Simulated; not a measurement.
**Single-point calculation, with input and output: IrO₂**

- system: IrO₂ (Pa-3, 12 atoms in the cell)
- method: DFT PBEsol, scalar-relativistic, plane waves, PAW, spin-polarised

The structure derives from a Materials Project entry. Figures and captions count atoms from 1; the log counts them from 0 in places.

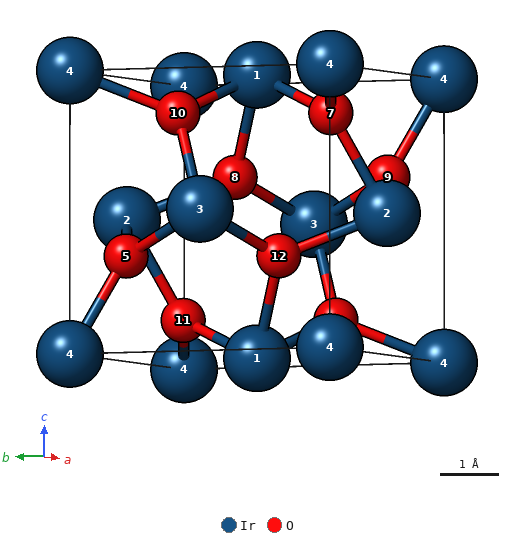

The structure as given in the input (ball-and-stick view of the cell of the calculation, seen at an oblique angle; atoms are numbered from 1 in the order of the input). An atom can appear more than once, as a periodic image. Near neighbours in the periodic cell (some may lie outside the picture): Ir has 6 O at 2.01 Å; O has 3 Ir at 2.01 Å.

Summary:

- outcome: converged
- space group (tolerance 0.01 Å): Pa-3 (205)
- electrons treated: 116
- free energy: −51672.0795 eV
- Fermi energy: 15.939 eV
- gap on the k-point mesh: none (metallic)
- net moment of the cell: −0.80 μB
- integrated absolute moment: 0.80 μB
- pressure: −7.92 GPa
- largest force (length of the vector): 0.099 eV/Å
- hardware: 4 threads of Intel Xeon @ 2.50GHz (Skylake/Cascade Lake), 189 GiB of memory available, shared host
- wall time: 12 s (CPU time 41 s)
- peak memory: 0.6 GiB

Notes:

Spin–orbit coupling is left out, which matters for Ir. The cell is under a tension of 7.9 GPa at this level, so it is not at its equilibrium volume.

Input:
```yaml
crystal:
  lattice:
    - [4.9033745779, 0.0, 0.0]
    - [0.0, 4.9033745779, 0.0]
    - [0.0, 0.0, 4.9033745779]
  atoms:
    - { symbol: Ir, position: [0.5, 0.5, 0.0], spin: -1.0 }
    - { symbol: Ir, position: [0.5, 0.0, 0.5], spin: -1.0 }
    - { symbol: Ir, position: [0.0, 0.5, 0.5], spin: -1.0 }
    - { symbol: Ir, position: [0.0, 0.0, 0.0], spin: -1.0 }
    - { symbol: O, position: [0.15013464, 0.84986536, 0.34986536] }
    - { symbol: O, position: [0.84986536, 0.34986536, 0.15013464] }
    - { symbol: O, position: [0.34986536, 0.15013464, 0.84986536] }
    - { symbol: O, position: [0.65013464, 0.65013464, 0.65013464] }
    - { symbol: O, position: [0.84986536, 0.15013464, 0.65013464] }
    - { symbol: O, position: [0.15013464, 0.65013464, 0.84986536] }
    - { symbol: O, position: [0.65013464, 0.84986536, 0.15013464] }
    - { symbol: O, position: [0.34986536, 0.34986536, 0.34986536] }
basis:
  ecutwfc: 420
kpoints:
  mp_grid: { grid: [4, 4, 4] }
hamiltonian:
  xc: pbesol
scf:
  occupations: { method: gaussian, width: 0.1 }
  lower_state_search: "off"
output:
  forces: true
  stress: true
  eigenvalues: true
  populations: true
magnetization:
  spin_polarized: true
```

Launched with:
```bash
dft run input.yaml --threads 4 --pin off --max-ram 9216MiB --backend cpu --events-out ev --progress --plain --runs-dir out
```

What the program printed:
```
Engine: dft, x86_64-unknown-linux-gnu
Pseudopotentials: kind: paw
Pseudopotential: Ir, paw, valence charge 17, recommended cutoff 420 eV (normal), Ir.paw
Pseudopotential: O, paw, valence charge 6, recommended cutoff 420 eV (normal), O.paw
Functional definition: PBEsol
  exchange = pbesol_x
  correlation = pbesol_c
Crystal: 12 atoms, lattice volume = 117.892 Å³
Basis set: ecut = 420 eV, 2325 PW (Γ), exchange–correlation on 72×72×72 points (8 copies of the dense FFT grid, shifted against one another)
Bands: 72, of which v1, the nominal top of the filled ones, is band 58 counted from 1 (57 counted from 0)
Symmetry: 24 space group operations
Space group: Pa-3 (ITA 205), of the structure as read, at distance tolerance 4.9e-5 Å
Magnetic group: BNS 205.33 (UNI 1535), of the structure as read, at distance tolerance 4.9e-5 Å
k-points: 11 of 64
Non-local potential: Ir, projectors of the file, l = 0: 3, l = 1: 2, l = 2: 2, l = 3: 1
Non-local potential: O, projectors of the file, l = 0: 2, l = 1: 2, l = 2: 1
PAW form: soft (Blöchl's): semilocal exchange-correlation on the pseudo side does not see the compensation charge
PAW frozen core: Ir, regenerated for the run's functional, and the local potential with it (the file was generated under x = pbe(κ = 0.804, μ = 0.2195149727645171), c = pbe(β = 0.06672455060314922))
PAW frozen core: O, regenerated for the run's functional, and the local potential with it (the file was generated under x = pbe(κ = 0.804, μ = 0.2195149727645171), c = pbe(β = 0.06672455060314922))
PAW one-centre angular grid: Ir, 590 points (default); XC on 64 Gauss nodes
PAW one-centre angular grid: O, 110 points (default); XC on 64 Gauss nodes
Initial density: superposition of atomic densities (chi_scale 0.1, normalization cell, long waves kept (reshape's long-wave potential 0.00 eV rms))
Starting moments: Σ|m| = 4 μB on 4 of 12 sites
Initial wavefunctions: pseudopotential atomic-orbital guess
Functional: x = pbesol(κ = 0.804, μ = 0.12345679012345678), c = pbesol(β = 0.046)
SCF iter   1: F=—  HF=-51672.664784 eV  |F-HF|=—  |Δ(HF+E_count)|=         —  Δρ=6.86e-2 (↑6.86e-2 ↓5.00e-2)  dr2=5.20e0  dr2_m=1.16e0  M=-1.679 μB ∫|m|=1.760 μB  β_m=0.30  ethr=3.10e-3  ⟨swp⟩=5.4  Hψ=5338  notcnv=0  defer=2
preconditioner: auto → Kerker (q_TF=auto, 2.721 Å⁻¹)  [metal: Δε(μ)=0.015 eV  Ē_g=11.551 eV  σ=0.100 eV  W_gap=0.09  n_scr=32 (ndim 8)  ℏωp=31.3 eV  f_vac=0.000  D(μ)=5.70/eV (n_scr^D=56)]
spin=Collinear: Kerker preconditioning applied to the charge; magnetization (m = ρ↑ − ρ↓) channel mixes plain (no charge-response kernel on spin).
SCF iter   2: F=—  HF=-51672.106375 eV  |F-HF|=—  |Δ(HF+E_count)|=   5.58e-1  Δρ=4.43e-2 (↑4.43e-2 ↓3.74e-2)  dr2=1.63e0  dr2_m=5.92e-1  M=-1.631 μB ∫|m|=1.685 μB  β_m=0.30  ethr=3.10e-3  ⟨swp⟩=2.0  Hψ=2013  notcnv=0  defer=92
SCF iter   3: F=—  HF=-51671.985012 eV  |F-HF|=—  |Δ(HF+E_count)|=   1.21e-1  Δρ=2.39e-2 (↑2.21e-2 ↓2.39e-2)  dr2=3.34e-1  dr2_m=3.12e-1  M=-1.554 μB ∫|m|=1.593 μB  β_m=0.30  ethr=1.40e-3  ⟨swp⟩=2.0  Hψ=1933  notcnv=0  defer=94
SCF iter   4: F=—  HF=-51672.016444 eV  |F-HF|=—  |Δ(HF+E_count)|=   3.14e-2  Δρ=1.38e-2 (↑1.22e-2 ↓1.38e-2)  dr2=1.99e-2  dr2_m=1.74e-1  M=-1.467 μB ∫|m|=1.495 μB  β_m=0.30  ethr=2.88e-4  ⟨swp⟩=3.0  Hψ=3054  notcnv=0  defer=93
SCF iter   5: F=—  HF=-51672.041827 eV  |F-HF|=—  |Δ(HF+E_count)|=   2.54e-2  Δρ=1.01e-2 (↑9.47e-3 ↓1.01e-2)  dr2=1.04e-2  dr2_m=9.80e-2  M=-1.409 μB ∫|m|=1.429 μB  β_m=0.30  ethr=1.72e-5  ⟨swp⟩=1.1  Hψ=1503  notcnv=0  defer=93
SCF iter   6: F=—  HF=-51672.058508 eV  |F-HF|=—  |Δ(HF+E_count)|=   1.67e-2  Δρ=7.30e-3 (↑7.30e-3 ↓7.07e-3)  dr2=1.05e-3  dr2_m=5.53e-2  M=-1.362 μB ∫|m|=1.377 μB  β_m=0.30  ethr=8.95e-6  ⟨swp⟩=2.4  Hψ=2761  notcnv=0  defer=93
SCF iter   7: F=—  HF=-51672.066273 eV  |F-HF|=—  |Δ(HF+E_count)|=   7.76e-3  Δρ=5.59e-3 (↑5.59e-3 ↓5.31e-3)  dr2=3.46e-4  dr2_m=3.20e-2  M=-1.319 μB ∫|m|=1.330 μB  β_m=0.30  ethr=9.06e-7  ⟨swp⟩=2.5  Hψ=2423  notcnv=0  defer=93
Mixer restart at iter 7: flushing history
spin-set hold released at iteration 7 (site moments contracting): the magnetisation degrees of freedom join the quasi-Newton model from the next iteration; the mixer history was flushed
SCF iter   8: F=—  HF=-51672.070824 eV  |F-HF|=—  |Δ(HF+E_count)|=   4.55e-3  Δρ=4.26e-3 (↑4.26e-3 ↓4.10e-3)  dr2=2.01e-4  dr2_m=1.88e-2  M=-1.280 μB ∫|m|=1.289 μB  β_m=0.65  ethr=2.99e-7  ⟨swp⟩=2.0  Hψ=2224  notcnv=0  defer=93
SCF iter   9: F=—  HF=-51672.078305 eV  |F-HF|=—  |Δ(HF+E_count)|=   7.48e-3  Δρ=7.43e-4 (↑7.35e-4 ↓7.43e-4)  dr2=2.48e-5  dr2_m=5.82e-4  M=-1.109 μB ∫|m|=1.115 μB  β_m=0.82  ethr=1.74e-7  ⟨swp⟩=2.7  Hψ=2886  notcnv=0  defer=93
SCF iter  10: F=—  HF=-51672.078931 eV  |F-HF|=—  |Δ(HF+E_count)|=   6.26e-4  Δρ=5.46e-4 (↑5.46e-4 ↓4.96e-4)  dr2=2.80e-5  dr2_m=2.86e-4  M=-1.035 μB ∫|m|=1.040 μB  β_m=0.91  ethr=2.14e-8  ⟨swp⟩=2.1  Hψ=2791  notcnv=0  defer=93
SCF iter  11: F=—  HF=-51672.079350 eV  |F-HF|=—  |Δ(HF+E_count)|=   4.20e-4  Δρ=4.05e-4 (↑2.66e-4 ↓4.05e-4)  dr2=1.04e-4  dr2_m=9.85e-5  M=-0.947 μB ∫|m|=0.951 μB  β_m=0.96  ethr=2.14e-8  ⟨swp⟩=2.9  Hψ=3040  notcnv=0  defer=93
SCF iter  12: F=—  HF=-51672.079513 eV  |F-HF|=—  |Δ(HF+E_count)|=   1.62e-4  Δρ=2.42e-4 (↑2.42e-4 ↓1.05e-4)  dr2=5.54e-5  dr2_m=2.42e-5  M=-0.859 μB ∫|m|=0.863 μB  β_m=0.98  ethr=2.14e-8  ⟨swp⟩=2.7  Hψ=2999  notcnv=0  defer=93
SCF iter  13: F=—  HF=-51672.079543 eV  |F-HF|=—  |Δ(HF+E_count)|=   3.01e-5  Δρ=3.95e-5 (↑3.95e-5 ↓2.25e-5)  dr2=1.52e-6  dr2_m=7.73e-7  M=-0.811 μB ∫|m|=0.814 μB  β_m=0.99  ethr=2.14e-8  ⟨swp⟩=2.0  Hψ=2694  notcnv=0  defer=93
iter 14 did not close the SCF: its close was put off for a magnetic moment that had not settled (scf_convergence_deferred on its scf_iter line)
SCF iter  14: F=-51672.079544 eV  HF=-51672.079544 eV  |F-HF|=2.18e-11  |Δ(HF+E_count)|=   1.35e-6  Δρ=6.19e-6 (↑5.44e-6 ↓6.19e-6)  dr2=7.35e-8  dr2_m=2.44e-8  M=-0.800 μB ∫|m|=0.803 μB  β_m=0.99  ethr=8.62e-11  ⟨swp⟩=8.6  Hψ=7123  notcnv=0
iter 15 did not close the SCF: its close was put off for a magnetic moment that had not settled (scf_convergence_deferred on its scf_iter line)
SCF iter  15: F=-51672.079544 eV  HF=-51672.079544 eV  |F-HF|=1.16e-10  |Δ(HF+E_count)|=   8.53e-8  Δρ=7.98e-7 (↑7.98e-7 ↓5.63e-7)  dr2=1.40e-9  dr2_m=1.97e-10  M=-0.797 μB ∫|m|=0.800 μB  β_m=0.99  ethr=6.33e-11  ⟨swp⟩=2.0  Hψ=5108  notcnv=0
SCF iter  16: F=-51672.079544 eV  HF=-51672.079544 eV  |F-HF|=7.28e-12  |Δ(HF+E_count)|=  6.11e-10  Δρ=1.31e-7 (↑1.14e-7 ↓1.31e-7)  dr2=2.09e-11  dr2_m=9.55e-12  M=-0.796 μB ∫|m|=0.799 μB  ethr=1.21e-12  ⟨swp⟩=1.0  Hψ=4235  notcnv=0
SCF 1 converged in 16 iterations: F = -51672.079544 eV  dr2 = 2.09e-11
  greatest PAW one-centre occupation: 1.000 electrons in one spin orbital (limit 2), on the Ir atom at site 2 (counted from 0), in its partial waves of l = 0
```

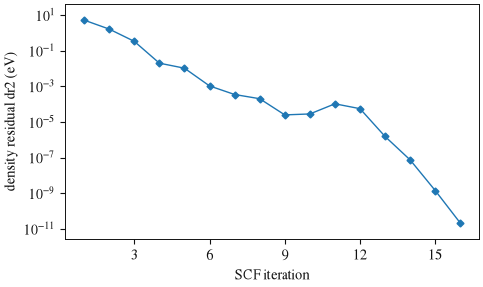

Convergence of the self-consistent field: density residual dr2 against the SCF iteration. The residual comes down, with one marked jump up, by a factor of about 4, at step 11.

```
SCF converged after 16 iterations
Magnetization: -0.7964 μB (57.6018 up, 58.3982 down)
Absolute magnetization: 0.7994 μB (∫|ρ↑−ρ↓|, with the PAW one-centre terms)
Spin contamination: 0.0003 ħ² per cell (⟨S²⟩ above its minimum at these occupations)
Per-site moments (μB) at R_I (Å): [(-0.08458512384087401, 0.8277687840356335), (-0.08458512384087422, 0.8277687840356335), (-0.08458512384087408, 0.8277687840356335), (-0.0845851238408742, 0.8277687840356335), (-0.03821919868135824, 0.8277687840356335), (-0.0382191986813583, 0.8277687840356335), (-0.03821919868135835, 0.8277687840356335), (-0.03821919868135829, 0.8277687840356335), (-0.038219198681358264, 0.8277687840356335), (-0.03821919868135825, 0.8277687840356335), (-0.03821919868135827, 0.8277687840356335), (-0.03821919868135836, 0.8277687840356337)]
Free energy (F): -51672.079544 eV
Harris-Foulkes:  -51672.079544 eV  (|F-HF|=7.28e-12)
Internal energy: -51672.022119 eV  (E = F + TS)
E sigma→0 (E₀):  -51672.050832 eV
Entropy (-TS):   -0.057425 eV (-4.785 meV/atom)
Fermi energy:    15.939238 eV
--- Per-component energies (eV) ---
  E_band       = -729.095618
  E_kinetic    = 3872.735736
  E_local      = -7707.808251  (includes V_loc(G=0)·N_el)
  E_nonlocal   = 691.909164
  E_hartree    = 2781.303005
  E_xc         = -1635.991001
  E_vxc        = -1930.164619  (∫ρ·V_xc dr)
  E_paw        = -37570.319129  (= ΣΔE_a)
  E_vpaw       = -1218.393617  (= ΣTr[D̂ρ^β])
  E_aug_tail   = 0.020039  (compensation charges beyond the density's cutoff)
  E_ewald      = -12105.215125
  E_core_change = 1.343442  (= ΣΔE_core)
  E_smearing   = -0.057425  (= −TS)
  E_closure    = 0.000000  (closes the sum)
  Σ components = -51672.079544   (vs F -51672.079544, Δ=0.00e0)
--- Forces (eV/Å), atoms counted from 1 ---
  atom   1  Ir     0.00000000    -0.00000000    -0.00000000
  atom   2  Ir     0.00000000    -0.00000000     0.00000000
  atom   3  Ir     0.00000000     0.00000000     0.00000000
  atom   4  Ir     0.00000000    -0.00000000    -0.00000000
  atom   5  O      0.05701745    -0.05701745    -0.05701745
  atom   6  O     -0.05701745    -0.05701745     0.05701745
  atom   7  O     -0.05701745     0.05701745    -0.05701745
  atom   8  O      0.05701745     0.05701745     0.05701745
  atom   9  O     -0.05701745     0.05701745     0.05701745
  atom  10  O      0.05701745     0.05701745    -0.05701745
  atom  11  O      0.05701745    -0.05701745     0.05701745
  atom  12  O     -0.05701745    -0.05701745    -0.05701745
  max |Σ_I F_I| component: 4.16e-17 eV/Å
--- Stress (GPa, compression-positive) ---
       -7.923313       0.000000       0.000000
        0.000000      -7.923313       0.000000
        0.000000       0.000000      -7.923313
  P = ⅓ Tr σ = -7.9233 GPa (-79.233 kbar)
--- Band table (eV; the first three rows and the last of 22) ---
  k-point 0 ↑: bands = ["-77.2887", "-77.2864", "-77.2864", "-77.2864", "-34.2785", "-34.2785", "-34.2785", "-34.2437", "-34.2437", "-34.2326", "-34.2326", "-34.2326", "-33.8780", "-33.8669", "-33.8669", "-33.8669", "-5.2900", "-3.8024", "-3.8024", "-3.8024", "-3.0112", "-3.0112", "-3.0112", "-2.1773", "6.9457", "6.9457", "6.9457", "7.3453", "7.3453", "7.3453", "8.3219", "8.3219", "9.7047", "9.7047", "9.7047", "10.2786", "10.2786", "10.2985", "10.2985", "10.2985", "12.2689", "12.2689", "12.2689", "12.3375", "12.8264", "13.4520", "13.4520", "13.4520", "13.7395", "13.7395", "13.8256", "13.8256", "13.8256", "14.0953", "14.0953", "14.0953", "14.7207", "16.1405", "16.1405", "16.1405", "17.1467", "17.1467", "17.1467", "20.2822", "20.2822", "20.3069", "20.5601", "20.5601", "20.5601", "25.8582", "25.8582", "25.8582"]
  k-point 1 ↑: bands = ["-77.2883", "-77.2867", "-77.2864", "-77.2864", "-34.2735", "-34.2733", "-34.2732", "-34.2487", "-34.2420", "-34.2374", "-34.2370", "-34.2342", "-33.8766", "-33.8687", "-33.8676", "-33.8675", "-5.0508", "-3.8991", "-3.7126", "-3.6546", "-3.1938", "-3.0792", "-3.0664", "-2.4276", "7.1543", "7.2835", "7.3231", "7.5708", "7.7780", "7.7983", "8.1475", "8.4165", "8.7378", "9.1109", "9.2286", "9.6547", "9.8404", "10.8825", "10.8948", "11.2149", "11.2620", "11.4677", "11.7529", "12.0558", "12.2760", "13.0731", "13.2796", "13.4990", "13.9144", "14.0338", "14.1050", "14.1279", "14.1622", "14.3563", "14.6322", "14.8392", "14.9616", "16.0257", "16.0318", "16.1813", "17.3220", "17.5274", "17.5830", "19.6266", "20.0765", "20.1039", "20.1475", "20.2957", "21.2047", "24.8197", "25.5232", "26.0206"]
  k-point 2 ↑: bands = ["-77.2875", "-77.2875", "-77.2864", "-77.2864", "-34.2663", "-34.2663", "-34.2609", "-34.2609", "-34.2438", "-34.2438", "-34.2381", "-34.2381", "-33.8729", "-33.8729", "-33.8682", "-33.8682", "-4.4443", "-4.4443", "-3.5403", "-3.5403", "-3.2185", "-3.2185", "-2.9228", "-2.9228", "7.6279", "7.6279", "7.7273", "7.7273", "8.1364", "8.1364", "8.4843", "8.4843", "8.6594", "8.6594", "9.2521", "9.2521", "9.4428", "9.4428", "10.3840", "10.3840", "11.6443", "11.6443", "11.8846", "11.8846", "12.3234", "12.3234", "13.4194", "13.4194", "14.0814", "14.0814", "14.3750", "14.3750", "14.6165", "14.6165", "15.0596", "15.0596", "15.6653", "15.6653", "15.7714", "15.7714", "18.3240", "18.3240", "18.3795", "18.3795", "19.3351", "19.3351", "19.9665", "19.9665", "23.0607", "23.0607", "25.3961", "25.3961"]
  k-point 10 ↓: bands = ["-77.3488", "-77.3488", "-77.3488", "-77.3488", "-34.3571", "-34.3571", "-34.3571", "-34.3571", "-34.3125", "-34.3125", "-34.3125", "-34.3125", "-33.9318", "-33.9318", "-33.9318", "-33.9318", "-3.9227", "-3.9227", "-3.9227", "-3.9227", "-3.2723", "-3.2723", "-3.2723", "-3.2723", "7.0602", "7.0602", "7.0602", "7.0602", "7.7878", "7.7878", "7.7878", "7.7878", "10.4182", "10.4182", "10.4182", "10.4182", "11.2391", "11.2391", "11.2391", "11.2391", "11.2677", "11.2677", "11.2677", "11.2677", "12.1024", "12.1024", "12.1024", "12.1024", "12.9517", "12.9517", "12.9517", "12.9517", "13.9994", "13.9994", "13.9994", "13.9994", "16.5225", "16.5225", "16.5225", "16.5225", "17.5422", "17.5422", "17.5422", "17.5422", "20.3413", "20.3413", "20.3413", "20.3413", "25.3206", "25.3206", "25.3206", "25.3206"]
--- Löwdin populations: 12 sites ---
  site symbol       q [e]    m [muB]
     0     Ir     15.6262    -0.1111
     1     Ir     15.6262    -0.1111
     2     Ir     15.6262    -0.1111
     3     Ir     15.6262    -0.1111
     4      O      6.6243    -0.0437
     5      O      6.6243    -0.0437
     6      O      6.6243    -0.0437
     7      O      6.6243    -0.0437
     8      O      6.6243    -0.0437
     9      O      6.6243    -0.0437
    10      O      6.6243    -0.0437
    11      O      6.6243    -0.0437
  spilling = 0.004315 (of n_electrons = 116.000000)
```

File populations.tsv:
```
# site	symbol	l	j	q_up	q_dn
# orbitals = lowdin
# n_electrons = 116.000000
# spilling = 0.004315
0	Ir	0_5S	-	0.995660	0.995677
0	Ir	0_6S	-	0.267873	0.269189
0	Ir	1_5P	-	2.997145	2.997171
0	Ir	2_5D	-	3.496834	3.606619
1	Ir	0_5S	-	0.995660	0.995677
1	Ir	0_6S	-	0.267873	0.269189
1	Ir	1_5P	-	2.997145	2.997171
1	Ir	2_5D	-	3.496834	3.606619
2	Ir	0_5S	-	0.995660	0.995677
2	Ir	0_6S	-	0.267873	0.269189
2	Ir	1_5P	-	2.997145	2.997171
2	Ir	2_5D	-	3.496834	3.606619
3	Ir	0_5S	-	0.995660	0.995677
3	Ir	0_6S	-	0.267873	0.269189
3	Ir	1_5P	-	2.997145	2.997171
3	Ir	2_5D	-	3.496834	3.606619
4	O	0_2S	-	0.892738	0.893611
4	O	1_2P	-	2.397601	2.440396
5	O	0_2S	-	0.892738	0.893611
5	O	1_2P	-	2.397601	2.440396
6	O	0_2S	-	0.892738	0.893611
6	O	1_2P	-	2.397601	2.440396
7	O	0_2S	-	0.892738	0.893611
7	O	1_2P	-	2.397601	2.440396
8	O	0_2S	-	0.892738	0.893611
8	O	1_2P	-	2.397601	2.440396
9	O	0_2S	-	0.892738	0.893611
9	O	1_2P	-	2.397601	2.440396
10	O	0_2S	-	0.892738	0.893611
10	O	1_2P	-	2.397601	2.440396
11	O	0_2S	-	0.892738	0.893611
11	O	1_2P	-	2.397601	2.440396
```

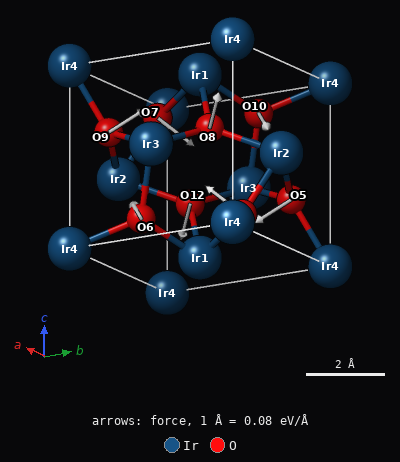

Forces on the atoms as white arrows (ball-and-stick view of the cell of the calculation, seen at an oblique angle; atoms are numbered from 1 in the order of the input). The largest act on all 8 O atoms (0.10 eV/Å). The geometry is not a stationary point of this energy.

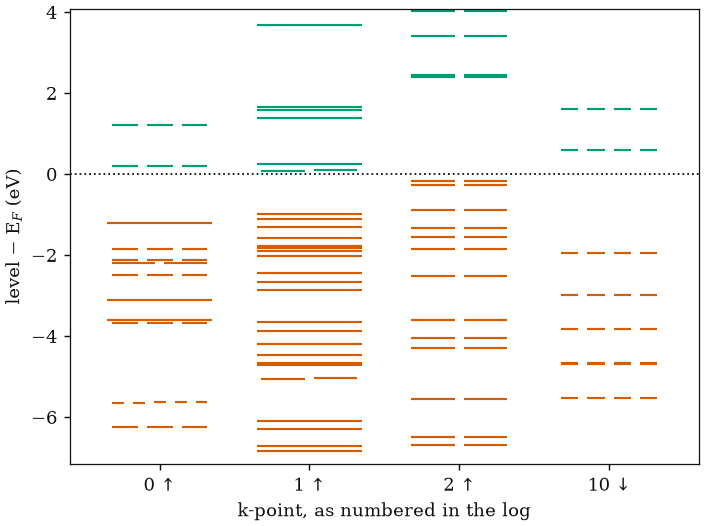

Kohn–Sham levels near the Fermi level (dotted) at the few k-points that the log prints; levels within 0.02 eV of each other stand side by side. The system is metallic on the full mesh.
